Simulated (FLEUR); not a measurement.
**Fe: 5 runs along one coordinate**

System: Fe (1 atom in the cell).
Method: Kohn-Sham DFT of a periodic cell, r2SCAN, all-electron, spin-polarised (FLEUR MaX-R8.1 (later development tree)).

The 5 runs differ only in the geometry, by an even scaling of the cell at fixed fractional positions. The structure derives from a Materials Project entry.

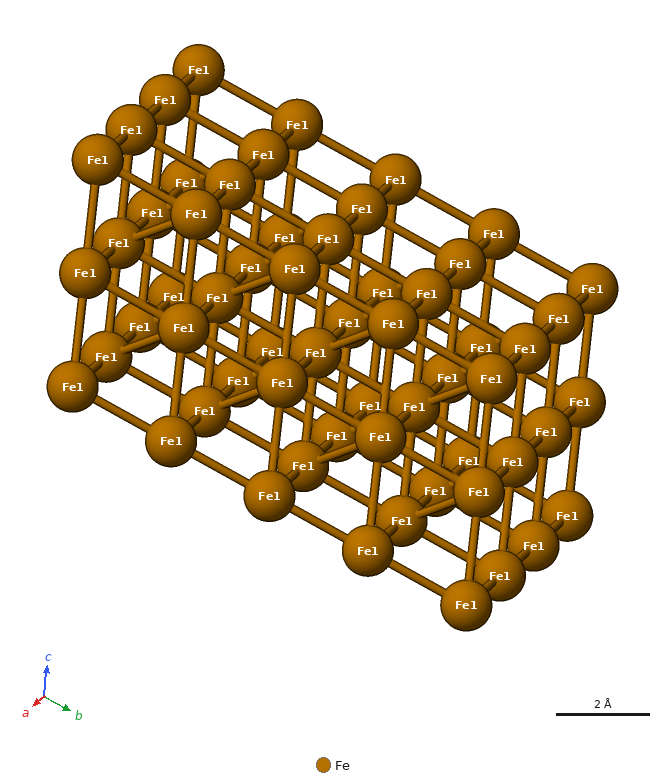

Figure 1. The structure of run 3 (ball-and-stick view of the reduced cell, repeated 3 × 4 × 2, seen slightly off an axis; atoms are numbered from 1 in the order of the input).

## Input of run 3
```
<?xml version="1.0" encoding="UTF-8" standalone="no"?>
<fleurInput fleurInputVersion="0.39">
   <comment>
      Fe                                                                                                  
   </comment>
   <calculationSetup>
      <cutoffs Kmax="4.67" Gmax="14.5" GmaxXC="14.5" numbands="0"/>
      <scfLoop itmax="80" minDistance="0.0001" maxIterBroyd="30" imix="Anderson" alpha="0.05" precondParam="0.0" spinf="2.0" sdNocoIR="T"/>
      <coreElectrons ctail="F" frcor="F" kcrel="0" coretail_lmax="0"/>
      <xcFunctional name="LibXC" relativisticCorrections="F">
         <LibXCName exchange="mgga_x_r2scan" correlation="mgga_c_r2scan"/>
         <AuxGGA exchange="117" correlation="130"/>
      </xcFunctional>
      <magnetism jspins="2"/>
      <soc l_soc="F" theta="0.0" phi="0.0" spav="F"/>
      <expertModes spex="0" secvar="F"/>
      <geometryOptimization l_f="F" forcealpha="1.0" forcemix="BFGS" epsdisp="0.00001" epsforce="0.00001"/>
      <ldaU l_linMix="F" mixParam="0.05" spinf="1.0"/>
   </calculationSetup>
   <cell>
      <bzIntegration valenceElectrons="16.0" mode="hist" fermiSmearingEnergy="0.00183747">
         <kPointListSelection listName="default-1"/>
         <!-- k-points included here -->
         <xi:include xmlns:xi="http://www.w3.org/2001/XInclude" href="kpts.xml"> </xi:include>
      </bzIntegration>
      <!-- symmetry operations included here -->
      <xi:include xmlns:xi="http://www.w3.org/2001/XInclude" href="sym.xml"> </xi:include>
      <bulkLattice scale="1.0000000000">
         <bravaisMatrix>
            <row-1>    0.0000000000000000     3.6693562204995409     3.7135105627846330</row-1>
            <row-2>    2.8316406659360749     0.0000000000000000     3.7135105627846330</row-2>
            <row-3>    2.8316406659360749     3.6693562204995409     0.0000000000000000</row-3>
         </bravaisMatrix>
      </bulkLattice>
   </cell>
   <atomSpecies>
      <species name="Iron (Fe) 3.000" element="Fe" atomicNumber="26">
         <mtSphere radius="2.1" gridPoints="711" logIncrement="0.017"/>
         <atomicCutoffs lmax="9" lnonsphr="9"/>
         <electronConfig flipSpins="F">
            <coreConfig>(1s1/2) (2s1/2) (2p1/2) (2p3/2)</coreConfig>
            <valenceConfig>(3s1/2) (3p1/2) (3p3/2) (4s1/2) (3d3/2) (3d5/2)</valenceConfig>
            <stateOccupation state="(3d3/2)" spinUp="1.5" spinDown="0.9"/>
            <stateOccupation state="(3d5/2)" spinUp="3.0" spinDown="0.6"/>
         </electronConfig>
         <energyParameters s="4" p="4" d="3" f="4"/>
         <lo type="SCLO" l="0" n="3" eDeriv="0"/>
         <lo type="SCLO" l="1" n="3" eDeriv="0"/>
         <lo type="SCLO" l="1" n="3" eDeriv="1"/>
         <lo type="SCLO" l="2" n="3" eDeriv="2"/>
         <lo type="SCLO" l="3" n="4" eDeriv="2"/>
      </species>
   </atomSpecies>
   <atomGroups>
      <atomGroup species="Iron (Fe) 3.000">
         <relPos label="                   1">.0000000000 .0000000000 .0000000000</relPos>
         <force calculate="T" relaxXYZ="TTT"/>
      </atomGroup>
   </atomGroups>
   <output dos="F" band="F" slice="F">
      <checks vchk="F" cdinf="F"/>
      <bandDOS minEnergy="-.5*Htr" maxEnergy="0.5*Htr" sigma="0.015" storeEVData="T"/>
      <vacuumDOS vacdos="F" integ="F" star="F" nstars="0" locx1="0.0" locy1="0.0" locx2="0.0" locy2="0.0" nstm="0" tworkf="0.0"/>
      <unfoldingBand unfoldBand="F" supercellX="1" supercellY="1" supercellZ="1"/>
      <plotting iplot="0" polar="F">
         <plot TwoD="T" vec1="  1.0  0.0  0.0" vec2="  0.0  1.0  0.0" vec3="  0.0  0.0  1.0" zero="  0.0  0.0  0.0" file="plot"/>
      </plotting>
      <chargeDensitySlicing numkpt="0" minEigenval="0.0" maxEigenval="0.0" nnne="0" pallst="F"/>
      <specialOutput eonly="F"/>
      <moessbauerParams electricFieldGradient="T" isomerShift="T" coreHyperfine="T" valenceHyperfine="T"/>
      <magneticCircularDichroism mcd="F" energyLo="-10.0" energyUp="0.0"/>
   </output>
  <!-- We include the file relax.xml here to enable relaxations (see documentation) -->
  <xi:include xmlns:xi="http://www.w3.org/2001/XInclude" href="relax.xml"> <xi:fallback/> </xi:include>
</fleurInput>
```

Command:
```bash
inpgen -f crystal.txt -profile fastHighL; fleur_MPI
```

Lattice vectors (Å) and fractional positions of run 3:
```
   0.000000    1.941740    1.965105
   1.498440    0.000000    1.965105
   1.498440    1.941740    0.000000
Fe  0.000000  0.000000  0.000000
```

Run 4 has the same physical settings and fractional positions; its lattice vectors (Å) are:
```
   0.000000    1.967292    1.990965
   1.518158    0.000000    1.990965
   1.518158    1.967292    0.000000
```

## Results, with one run withheld

| run | volume per atom (Å³) | free energy per atom, from the lowest run given (meV) |
| --- | --- | --- |
| 1 | 10.749 | 61.08 |
| 2 | 10.978 | 34.41 |
| 3 | 11.435 | 2.83 |
| 4 | 11.893 | ? |
| 5 | 12.121 | 0.00 |

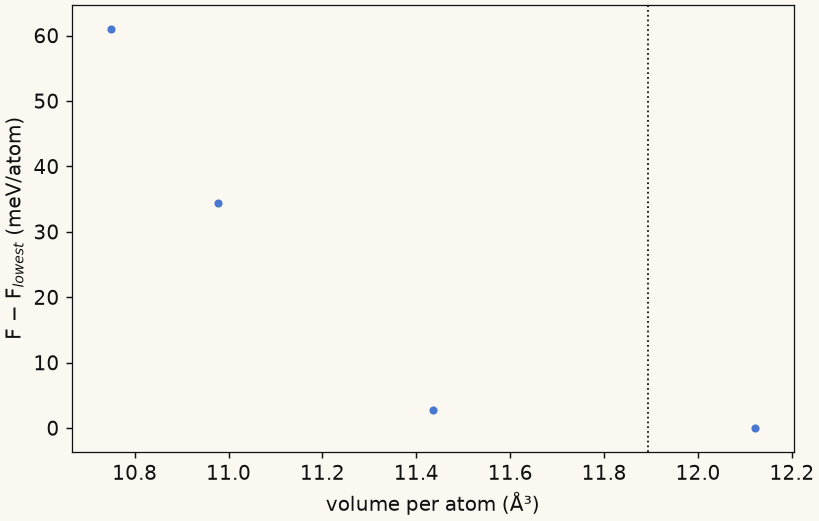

Figure 2. Free energy per atom of the runs given; the dotted line marks run 4.

Estimate the energy of run 4 from the others.

A quadratic polynomial in V^(−2/3) (the Birch–Murnaghan form), fitted to the 4 runs given, misses them by at most 0.01 meV per atom. With x = V^(−2/3) − 0.19857 Å⁻², it reads F = 9.3159 + 4837.1 x + 4.2054e+05 x² (meV per atom). At run 4 it gives −4.26 meV per atom, and the run itself gives −4.38. The fit has its minimum at 11.811 Å³ per atom, where V d²F/dV² gives 189 GPa. Cell shape and fractional positions are held, so this is the stiffness under even scaling; the relaxed bulk modulus wasn't computed.

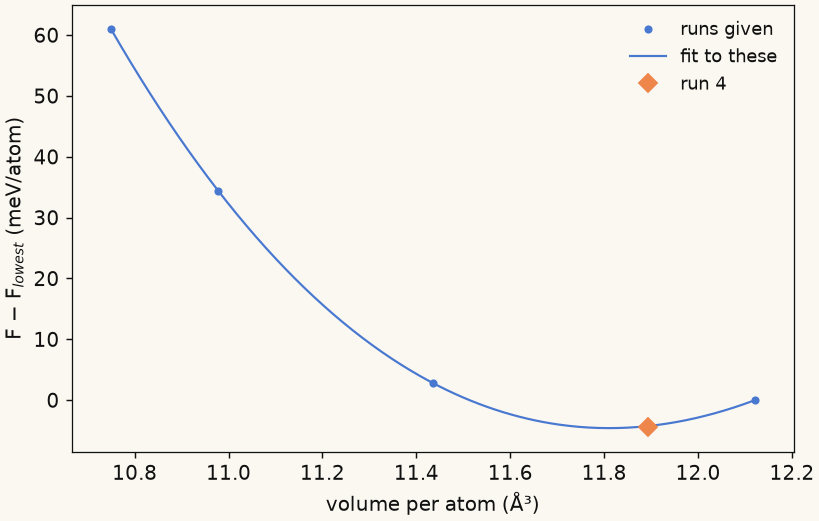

Figure 3. The fit and the withheld run.

## End of the output (run 4)
```
[...]
The functional 'Perdew, Burke & Ernzerhof' is a correlation functional, it belongs to the 'GGA' family and is defined in the reference(s):
[1] J. P. Perdew, K. Burke, and M. Ernzerhof.,  Phys. Rev. Lett. 77, 3865 (1996)
[2] J. P. Perdew, K. Burke, and M. Ernzerhof.,  Phys. Rev. Lett. 78, 1396 (1997)
 Using same functional for VXC and EXC

 Iteration:    16   Distance:       0.00043401 me/bohr^3
The functional 'Hammer, Hansen, and Norskov' is an exchange functional, it belongs to the 'GGA' family and is defined in the reference(s):
[1] B. Hammer, L. B. Hansen, and J. K. Nørskov.,  Phys. Rev. B 59, 7413 (1999)
The functional 'Perdew, Burke & Ernzerhof' is a correlation functional, it belongs to the 'GGA' family and is defined in the reference(s):
[1] J. P. Perdew, K. Burke, and M. Ernzerhof.,  Phys. Rev. Lett. 77, 3865 (1996)
[2] J. P. Perdew, K. Burke, and M. Ernzerhof.,  Phys. Rev. Lett. 78, 1396 (1997)
 Using same functional for VXC and EXC

 Iteration:    17   Distance:       0.00042174 me/bohr^3
The functional 'Hammer, Hansen, and Norskov' is an exchange functional, it belongs to the 'GGA' family and is defined in the reference(s):
[1] B. Hammer, L. B. Hansen, and J. K. Nørskov.,  Phys. Rev. B 59, 7413 (1999)
The functional 'Perdew, Burke & Ernzerhof' is a correlation functional, it belongs to the 'GGA' family and is defined in the reference(s):
[1] J. P. Perdew, K. Burke, and M. Ernzerhof.,  Phys. Rev. Lett. 77, 3865 (1996)
[2] J. P. Perdew, K. Burke, and M. Ernzerhof.,  Phys. Rev. Lett. 78, 1396 (1997)
 Using same functional for VXC and EXC

 Iteration:    18   Distance:       0.00022619 me/bohr^3
The functional 'Hammer, Hansen, and Norskov' is an exchange functional, it belongs to the 'GGA' family and is defined in the reference(s):
[1] B. Hammer, L. B. Hansen, and J. K. Nørskov.,  Phys. Rev. B 59, 7413 (1999)
The functional 'Perdew, Burke & Ernzerhof' is a correlation functional, it belongs to the 'GGA' family and is defined in the reference(s):
[1] J. P. Perdew, K. Burke, and M. Ernzerhof.,  Phys. Rev. Lett. 77, 3865 (1996)
[2] J. P. Perdew, K. Burke, and M. Ernzerhof.,  Phys. Rev. Lett. 78, 1396 (1997)
 Using same functional for VXC and EXC

 Iteration:    19   Distance:       0.00007278 me/bohr^3

 ********************************************************************
 Run finished successfully
 Stop message:
   all done
 ********************************************************************
```

Timing: 5 timed runs behind this (r2SCAN equation of state) needed 2.5 to 2.7 min of wall time each (median 2.6 min), on one thread of Arm Neoverse V2. The hosts were shared, so the times are rough.
